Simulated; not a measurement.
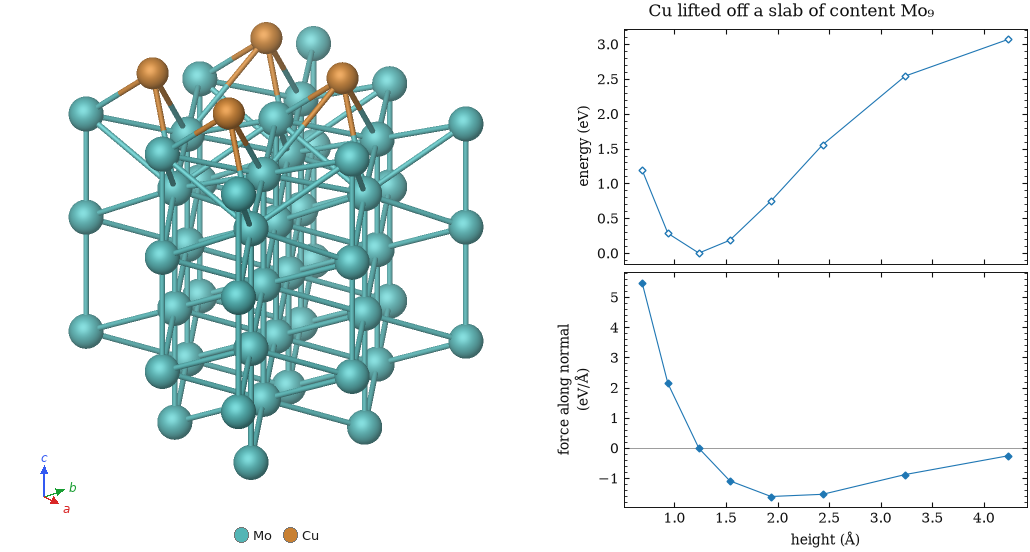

The plot gives the computed energy and force along normal against height for Cu lifted off a slab of content Mo₉. The slab (repeated in the plane, vacuum cut away) is drawn beside the plot.

The given structure:
```xyz
10
Lattice="4.4255 0.0000 0.0000 -2.2128 3.8326 0.0000 0.0000 0.0000 26.2268" Properties=species:S:1:pos:R:3 pbc="T T T"
Mo    2.2127    1.2775    8.5001
Mo    0.0000    2.5551    9.4034
Mo    0.0000    0.0000   10.3066
Mo    2.2127    1.2775   11.2101
Mo    0.0000    2.5551   12.1275
Mo    0.0000    0.0000   13.0216
Mo    2.2127    1.2775   14.0568
Mo    0.0000    2.5551   14.7528
Mo    0.0000    0.0000   15.4741
Cu    1.6596    0.9581   16.7109
```

Method: energy and normal force of an adatom against its height over the highest atom of the given rigid slab, above the lowest point of a coarse grid of places, energies count from that point, plane waves with PAW datasets, Γ-centred k mesh. Level: PBEsol, no spin polarisation.

- wave cutoff: 420 eV
- k mesh: 9×9×1
- occupations: Gaussian
- smearing width: 0.1 eV
- boundary: dipole corrected
- adsorbate: Cu

Question: Where does the curve of the energy have its lowest point?

Answer: The lowest computed point is at height 1.237 Å (0.000 eV), in a single well.

Question: Read off the course of the force along normal.

Answer: It goes from 5.476 eV/Å at height 0.687 Å to −0.259 eV/Å at 4.237 Å, not monotonically, with a low of −1.610 eV/Å at 1.937 Å, and changes sign near 1.2 Å.

Caveats: without spin the lifted atom lies too high; xc potential rough in thin density.

Wall-clock times with 10 atoms in the input: PBEsol single point (7 runs), 53 to 63 s each; PBEsol relaxation, 6 min. They ran on 2 threads of Intel Xeon Platinum 8375C (Ice Lake). Launch command: `dft run input.yaml --threads 2 --pin off --max-ram 5120MiB --backend cpu --events-out ev --progress --plain --runs-dir out`. This isn't a like-for-like benchmark. The hosts were shared, so the times are rough. The program was a development build.
